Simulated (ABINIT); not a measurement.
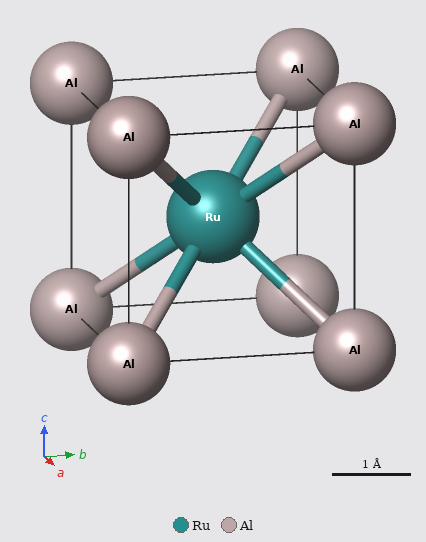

**Figure 1.** The structure (ball-and-stick view of the cell of the calculation, seen slightly off an axis). An atom can appear more than once, as a periodic image.

# Optical-spectrum calculation, with input and output: AlRu (part 1 of 2)

AlRu (2 atoms in the cell), computed with Kohn-Sham DFT of a periodic cell, LDA, PseudoDojo NC SR LDA v0.4.1 standard, no spin polarisation (ABINIT 10.8.3).

The structure derives from an entry of the Crystallography Open Database.

Log:
```
.Version 10.8.3 of ABINIT
 DATASET    1 : space group Pm -3 m (#221); Bravais cP (primitive cubic)
================================================================================
 Values of the parameters that define the memory need for DATASET  1.
     intxc =       0    ionmov =       0      iscf =       7    lmnmax =       6
     lnmax =       6     mgfft =      36  mpssoang =       3    mqgrid =    3001
     natom =       2  nloc_mem =       1    nspden =       1   nspinor =       1
    nsppol =       1      nsym =      48    n1xccc =    2501    ntypat =       2
    occopt =       7   xclevel =       1
       mpw =        2537          nfft =       46656          nkpt =         120
================================================================================
================================================================================

 DATASET    2 : space group Pm -3 m (#221); Bravais cP (primitive cubic)
================================================================================
 Values of the parameters that define the memory need for DATASET  2.
     intxc =       0    ionmov =       0      iscf =      -3    lmnmax =       6
     lnmax =       6     mgfft =      36  mpssoang =       3    mqgrid =    3001
     natom =       2  nloc_mem =       1    nspden =       1   nspinor =       1
    nsppol =       1      nsym =      48    n1xccc =    2501    ntypat =       2
    occopt =       7   xclevel =       1
       mpw =        2537          nfft =       46656          nkpt =         120
================================================================================
================================================================================

 DATASET    3 : space group Pm -3 m (#221); Bravais cP (primitive cubic)
================================================================================
 Values of the parameters that define the memory need for DATASET  3.
     intxc =       0    ionmov =       0      iscf =       7    lmnmax =       6
     lnmax =       6     mgfft =      36  mpssoang =       3    mqgrid =    3001
     natom =       2  nloc_mem =       1    nspden =       1   nspinor =       1
    nsppol =       1      nsym =      48    n1xccc =    2501    ntypat =       2
    occopt =       7   xclevel =       1
       mpw =        2537          nfft =       46656          nkpt =         120
================================================================================
================================================================================

--------------------------------------------------------------------------------
------------- Echo of variables that govern the present computation ------------
--------------------------------------------------------------------------------
 -outvars: echo values of preprocessed input variables --------
            acell      5.6533046744E+00  5.6533046744E+00  5.6533046744E+00 Bohr
              amu      1.01070000E+02  2.69815390E+01
             ecut      4.40000000E+01 Hartree
           getden1          0
           getden2          1
           getden3          0
           getwfk1          0
           getwfk2          0
           getwfk3          2
             iscf1          7
             iscf2         -3
             iscf3          7
              ixc           7
           jdtset        1    2    3
                       outvar_i_n : Printing only first  50 k-points.
         kptrlatt       16    0    0      0   16    0      0    0   16
          kptrlen      9.04528748E+01
            natom           2
            nband1         14
            nband2         20
            nband3         16
           nbdbuf1          0
           nbdbuf2          4
           nbdbuf3          0
           ndtset           3
            ngfft          36      36      36
             nkpt         120
            nstep1         80
            nstep2        120
            nstep3         80
             nsym          48
           ntypat           2
                       prtocc : prtvol=0, do not print more k-points.
                       prtocc : prtvol=0, do not print more k-points.
                       prtocc : prtvol=0, do not print more k-points.
           occopt           7
        optdriver1          0
        optdriver2          0
        optdriver3          8
           prtden1          1
           prtden2          0
           prtden3          1
        prtebands           0
           prteig           0
           prtevk1          0
           prtevk2          0
           prtevk3          1
            prtwf1          0
            prtwf2          1
            prtwf3          1
           shiftk      5.00000000E-01  5.00000000E-01  5.00000000E-01
          spgroup         221
           tolvrs1     1.00000000E-12
           tolvrs2     0.00000000E+00
           tolvrs3     0.00000000E+00
           tolwfr1     0.00000000E+00
           tolwfr2     1.00000000E-12
           tolwfr3     0.00000000E+00
           tsmear      7.34986444E-03 Hartree
            typat      1  2
         wfk_task1          0
         wfk_task2          0
         wfk_task3          7
                       outvars : Printing only first  50 k-points.
           xangst      1.4957999990E+00  1.4957999990E+00  1.4957999990E+00
                       0.0000000000E+00  0.0000000000E+00  0.0000000000E+00
            xcart      2.8266523372E+00  2.8266523372E+00  2.8266523372E+00
                       0.0000000000E+00  0.0000000000E+00  0.0000000000E+00
             xred      5.0000000000E-01  5.0000000000E-01  5.0000000000E-01
                       0.0000000000E+00  0.0000000000E+00  0.0000000000E+00
            znucl       44.00000   13.00000

================================================================================

 chkinp: Checking input parameters for consistency, jdtset=   1.

 chkinp: Checking input parameters for consistency, jdtset=   2.

 chkinp: Checking input parameters for consistency, jdtset=   3.

================================================================================
== DATASET  1 ==================================================================

--- !DatasetInfo
iteration_state: {dtset: 1, }
dimensions: {natom: 2, nkpt: 120, mband: 14, nsppol: 1, nspinor: 1, nspden: 1, mpw: 2537, }
cutoff_energies: {ecut:  44.0, pawecutdg:  -1.0, }
electrons: {nelect:   1.90000000E+01, charge:   0.00000000E+00, occopt:   7.00000000E+00, tsmear:   7.34986444E-03, }
meta: {optdriver: 0, ionmov: 0, optcell: 0, iscf: 7, paral_kgb: 0, }
...

 Exchange-correlation functional for the present dataset will be:
  LDA: Perdew-Wang 92 LSD fit to Ceperley-Alder data - ixc=7
  J.P.Perdew and Y.Wang, PRB 45, 13244 (1992)

 Real(R)+Recip(G) space primitive vectors, cartesian coordinates (Bohr,Bohr^-1):
 R(1)=  5.6533047  0.0000000  0.0000000  G(1)=  0.1768877  0.0000000  0.0000000
 R(2)=  0.0000000  5.6533047  0.0000000  G(2)=  0.0000000  0.1768877  0.0000000
 R(3)=  0.0000000  0.0000000  5.6533047  G(3)=  0.0000000  0.0000000  0.1768877
 Unit cell volume ucvol=  1.8067879E+02 bohr^3
 Angles (23,13,12)=  9.00000000E+01  9.00000000E+01  9.00000000E+01 degrees

 getcut: wavevector=  0.0000  0.0000  0.0000  ngfft=  36  36  36
         ecut(hartree)=     44.000   => boxcut(ratio)=   2.13260

--- Pseudopotential description ------------------------------------------------
- pspini: atom type   1  psp file is ./Ru.upf
  44.00000  16.00000  180309                  znucl, zion, pspdat
12 -1012 2 -1 1548                            pspcod,pspxc,lmax,lloc,mmax
     nproj     2     2     2

- pspini: atom type   2  psp file is ./Al.upf
  13.00000   3.00000  180309                  znucl, zion, pspdat
12 -1012 2 -1 1854                            pspcod,pspxc,lmax,lloc,mmax
     nproj     2     2     2

   3.96708226E+02                                ecore*ucvol(ha*bohr**3)
--------------------------------------------------------------------------------

================================================================================

--- !BeginCycle
iteration_state: {dtset: 1, }
solver: {iscf: 7, nstep: 80, nline: 4, wfoptalg: 0, }
tolerances: {tolvrs: 1.00E-12, }
...

     iter   Etot(hartree)      deltaE(h)  residm     vres2
 ETOT  1  -103.35592182091    -1.034E+02 2.896E-01 3.565E+02
 ETOT  2  -103.27367427592     8.225E-02 8.998E-02 1.313E+03
 ETOT  3  -103.54290213501    -2.692E-01 1.518E-02 3.288E+00
 ETOT  4  -103.54341322593    -5.111E-04 5.399E-03 2.403E-02
 ETOT  5  -103.54342026431    -7.038E-06 3.412E-03 4.360E-03
 ETOT  6  -103.54342089972    -6.354E-07 2.346E-03 6.499E-05
 ETOT  7  -103.54342091332    -1.360E-08 1.281E-03 3.678E-08
 ETOT  8  -103.54342091334    -1.668E-11 1.274E-03 1.042E-09
 ETOT  9  -103.54342091334     1.705E-13 6.001E-04 2.588E-11
 ETOT 10  -103.54342091333     4.604E-12 1.303E-03 1.974E-14

 At SCF step   10       vres2   =  1.97E-14 < tolvrs=  1.00E-12 =>converged.

 Cartesian components of stress tensor (hartree/bohr^3)
  sigma(1 1)=  2.84833493E-04  sigma(3 2)=  0.00000000E+00
  sigma(2 2)=  2.84833493E-04  sigma(3 1)=  0.00000000E+00
  sigma(3 3)=  2.84833493E-04  sigma(2 1)=  0.00000000E+00

--- !ResultsGS
iteration_state: {dtset: 1, }
comment   : Summary of ground state results
lattice_vectors:
- [  5.6533047,   0.0000000,   0.0000000, ]
- [  0.0000000,   5.6533047,   0.0000000, ]
- [  0.0000000,   0.0000000,   5.6533047, ]
lattice_lengths: [   5.65330,    5.65330,    5.65330, ]
lattice_angles: [ 90.000,  90.000,  90.000, ] # degrees, (23, 13, 12)
lattice_volume:   1.8067879E+02
convergence: {deltae:  4.604E-12, res2:  1.974E-14, residm:  1.303E-03, diffor: null, }
etotal    :  -1.03543421E+02
entropy   :   0.00000000E+00
fermie    :   4.68689315E-01
cartesian_stress_tensor: # hartree/bohr^3
- [  2.84833493E-04,   0.00000000E+00,   0.00000000E+00, ]
- [  0.00000000E+00,   2.84833493E-04,   0.00000000E+00, ]
- [  0.00000000E+00,   0.00000000E+00,   2.84833493E-04, ]
pressure_GPa:  -8.3801E+00
xred      :
- [  5.0000E-01,   5.0000E-01,   5.0000E-01, Ru]
- [  0.0000E+00,   0.0000E+00,   0.0000E+00, Al]
cartesian_forces: # hartree/bohr
- [ -0.00000000E+00,  -0.00000000E+00,  -0.00000000E+00, ]
- [ -0.00000000E+00,  -0.00000000E+00,  -0.00000000E+00, ]
force_length_stats: {min:   0.00000000E+00, max:   0.00000000E+00, mean:   0.00000000E+00, }
...

 Integrated electronic density in atomic spheres:
 ------------------------------------------------
 Atom  Sphere_radius  Integrated_density
    1        2.00000         12.99265062
    2        2.00000          1.01133794
================================================================================

 ----iterations are completed or convergence reached----

 Mean square residual over all n,k,spin=   18.621E-07; max=  13.031E-04
 reduced coordinates (array xred) for    2 atoms
       0.500000000000      0.500000000000      0.500000000000
       0.000000000000      0.000000000000      0.000000000000
 rms dE/dt=  0.0000E+00; max dE/dt=  0.0000E+00; dE/dt below (all hartree)
    1       0.000000000000      0.000000000000      0.000000000000
    2       0.000000000000      0.000000000000      0.000000000000
```
